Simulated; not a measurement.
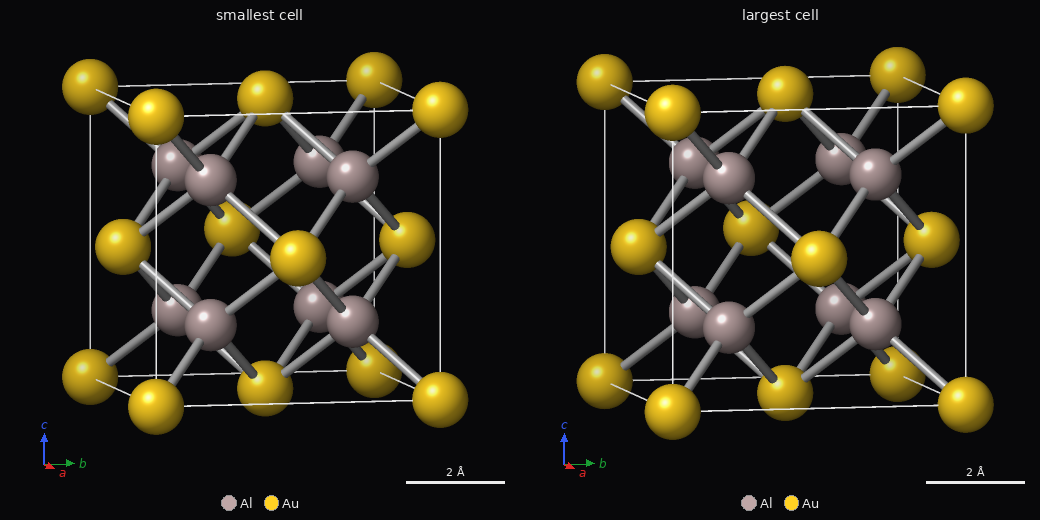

Al₂Au, fluorite (CaF₂ type), space group Fm-3m (No. 225), relaxed (cell and atoms, zero pressure) with six functionals; the smallest and the largest of the relaxed conventional cells are drawn to one scale (sticks follow a distance rule). The start was a structure as deposited in the Crystallography Open Database.

Alike in all runs: unnamed code; potentials built-in PAW; cutoff 420 eV; k mesh 8 × 8 × 8 on the run's cell of 3 atoms; occupations fermi-dirac, width 0.05 eV; no spin polarisation; no spin-orbit coupling. All runs are metallic.

| level | volume (Å³/atom) | a (Å) |
| --- | --- | --- |
| revPBE | 18.81 | 6.088 |
| PBEsol | 18.01 | 6.001 |
| PBE | 18.55 | 6.060 |
| RPBE | 18.90 | 6.098 |
| LDA | 17.60 | 5.955 |
| BLYP | ? | ? |

**What does BLYP give?**

Volume 19.30 Å³/atom; a 6.141 Å. That is the largest volume of all.

**Order the levels by the relaxed volume, smallest first.**

LDA (17.60 Å³/atom), PBEsol (18.01 Å³/atom), PBE (18.55 Å³/atom), revPBE (18.81 Å³/atom), RPBE (18.90 Å³/atom), BLYP (19.30 Å³/atom). Rows within a few tenths of a per cent can't be told apart.

Caveat: the plane-wave basis is chosen anew once the cell has moved, so the energies of steps on either side of that aren't comparable; spin-orbit coupling is left out, which matters for Au, if less for volumes and forces than for levels.

Wall-clock times with 3 atoms in the input: PBEsol cell relaxation, 2.5 s; LDA cell relaxation, 3.4 s; PBE cell relaxation, 3.4 s; RPBE cell relaxation, 4.3 s; revPBE cell relaxation, 4.6 s; BLYP cell relaxation, 4.7 s. They ran on 2 threads of Arm Neoverse V2. The times give a sense of scale, and aren't a controlled comparison. The hosts were shared with other jobs. The program was a development build.
